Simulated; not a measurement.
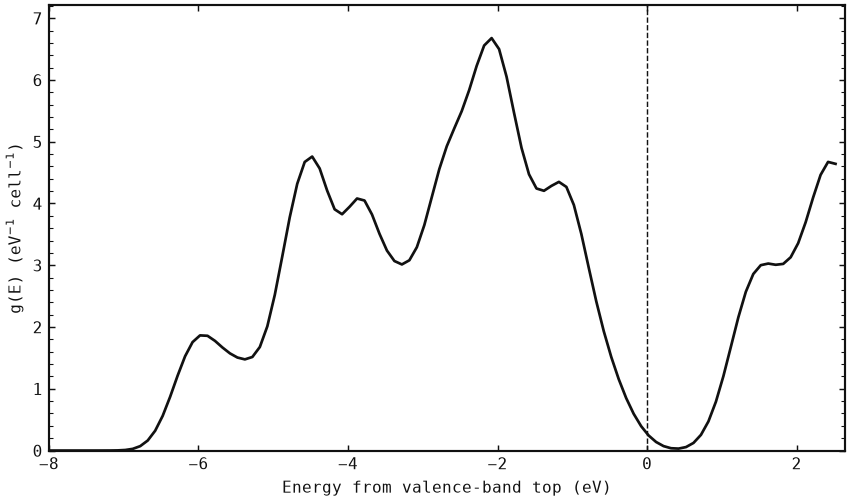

Density of states of ScCuS₂, space group P3m1 (No. 156), 4 atoms in the cell, relaxed with r2SCAN (a = 3.734 Å, c = 5.998 Å (hexagonal axes)). Level of theory: PBE, built-in PAW set, no spin polarisation, no spin-orbit coupling, 12×12×4 k mesh, 420 eV cutoff, Fermi-Dirac smearing of 0.02 eV. Energies are counted from the top of the valence band. The DOS curve is built from the levels of the k mesh with Gaussians 0.55 eV wide, which also blur the band edges; ripples of that width can come from the mesh.

There is a gap; over the k points computed it is 0.85 eV (indirect; the smallest direct gap on the k mesh is 1.51 eV). Within the window shown, the tallest peak of the filled states lies 2.1 eV under the valence-band top, at about 6.7 states per eV and cell.

LDA, GGA and most meta-GGA functionals understate gaps.

Cost: the PBE band structure behind this (4 atoms in its input) took 5.8 s of wall time on 2 threads (processor not recorded). Launch command: `dft run input.yaml --threads 2 --pin off --max-ram 2211MiB --backend cpu --events-out ev --progress --plain --runs-dir out`. The program was a development build.
